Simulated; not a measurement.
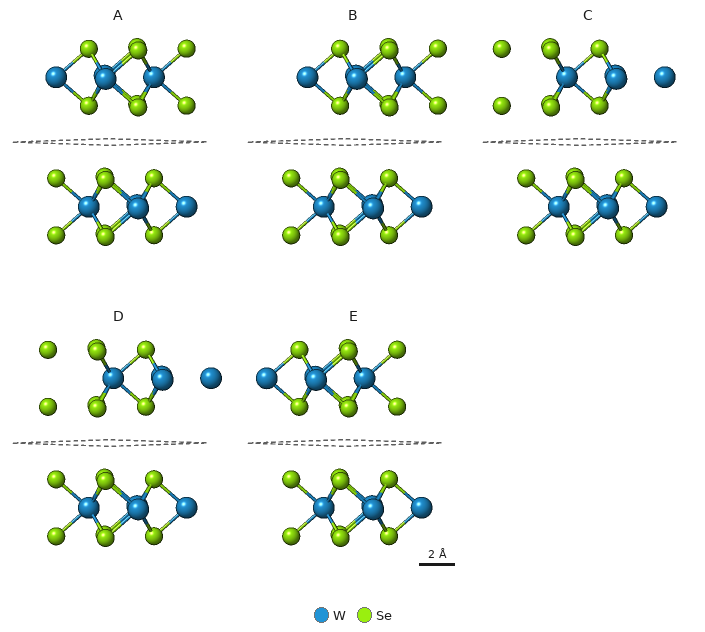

Frames of a one-coordinate scan of solid WSe2 (P6_3/mmc). A ball-and-stick model of the layers on both sides of the dashed plane, seen from the side, nearly along that plane.

Level of theory: DFT PBE, scalar-relativistic, plane waves, PAW. Settings: plane-wave cutoff 420 eV; k-point mesh 9 × 9 × 2; occupations gaussian; smearing width 0.05 eV; no spin polarisation. Energies (free energies at the smearing named) are counted from the relaxed crystal.

What is being scanned?

The crystal above a cut along the (0 0 1) plane of the conventional cell (between a plane of Se below and one of Se above, 4.27 Å apart) is slid rigidly by fractions of an in-plane lattice vector 5.75 Å long (a generalised stacking fault). In the frames the slip is 0.00 (A), 0.167 (B), 0.417 (C), 0.583 (D), 0.75 (E). One cut stands in each cell, which starts 15.3 Å high; nothing is relaxed, and the dashed outline marks the cut. Their energies are 0.00 mJ/m², 2.24 mJ/m², 3.38 mJ/m², 6.96 mJ/m², 6.83 mJ/m².

Limits of the set-up: without a dispersion correction the spacing of layers or molecules that only dispersion holds together is unreliable.

Run times: 12 of the runs behind this (PBE single point; inputs of 6 atoms) needed 5.6 to 18 s of wall time each (median 13 s), on 2 threads of Intel Xeon at 2.7 GHz. Launch command: `dft run input.yaml --threads 2 --pin off --max-ram 5120MiB --backend cpu --events-out ev --progress --plain --runs-dir out`. The hosts were shared with other jobs. The program was a development build.
